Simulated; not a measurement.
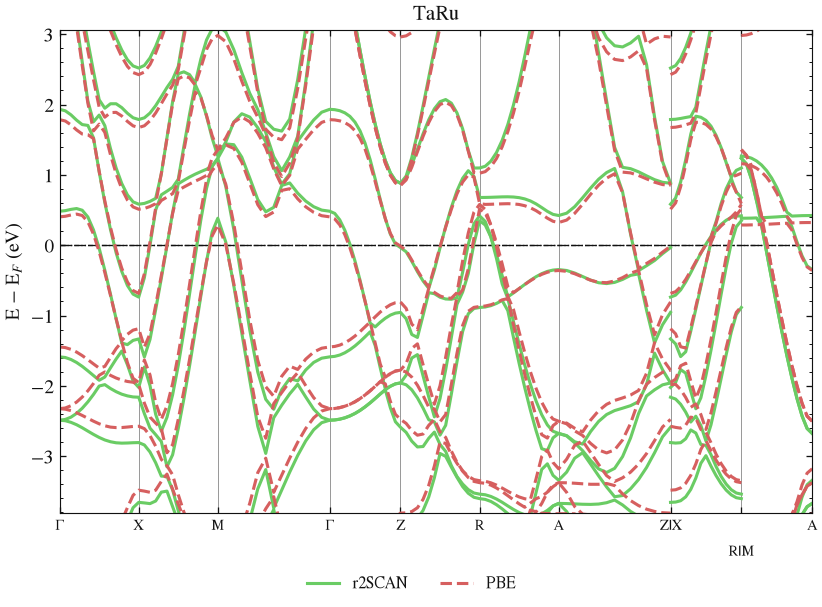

Band structures of TaRu, space group P4/mmm, 2 atoms in the cell, by two methods on the same cell. Each is counted from its own Fermi level.

**What changes from one method to the other?**

Both give a metal. The 6 bands that come within 1 eV of the Fermi level differ by 0.11 eV on average and by 0.28 eV at most (between A and Z).

Settings. r2SCAN: DFT r2SCAN, scalar-relativistic, plane waves, PAW, no spin polarisation, 18×18×16 k mesh, 500 eV cutoff, Gaussian smearing of 0.1 eV. PBE: DFT PBE, scalar-relativistic, plane waves, PAW, no spin polarisation, 18×18×16 k mesh, 420 eV cutoff, Gaussian smearing of 0.1 eV.

Spin-orbit coupling is left out, which matters for Ta.

Of two timed runs behind this (inputs of 2 atoms), the shorter needed 48 s of wall time and the longer 84 s, on one thread of Intel Xeon at 2.7 GHz. The hosts were shared, and the program was a development build.
